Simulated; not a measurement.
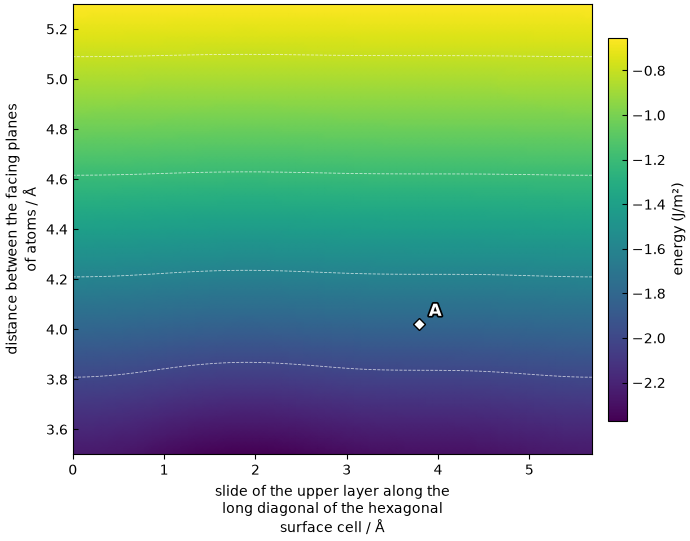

A bilayer of two Sc₂C sheets (1T type) (6 atoms in the cell). 
- The upper layer of a bilayer is slid along a line and lifted, both layers rigid.
- First axis: slide of the upper layer along the long diagonal of the hexagonal surface cell, from Sc4 above Sc3. Second axis: distance between the facing planes of atoms.
- Grid: 9 × 6 points.
- Points are written as (first, second).
- All energies are given in J/m² relative to the two layers apart.
- The calculation used DFT PBE+D3(BJ), scalar-relativistic, plane waves, PAW. Settings: cutoff 420 eV, k-mesh 12×12×1, gaussian smearing 0.1 eV, no spin polarisation.

Drawn: a smooth colour map with a few white contour lines, the point A. Between grid points the surface is interpolated.

Question: Is A at rest? If not, where is it pushed?

Answer: A, at (3.79 Å, 4.02 Å), is not a stationary point. The computed force is nearly zero along the first coordinate and 1.1 J/m² for each Å towards smaller values of the second coordinate.

Cost: the run behind this (6 atoms in its input) needed 14 min (wall time) on one thread of Arm Neoverse V2. The command was `dft run input.yaml --threads 1 --pin off --max-ram 3072MiB --backend cpu --events-out ev --progress --plain --runs-dir out`. The host was shared with other jobs. The program was a development build.
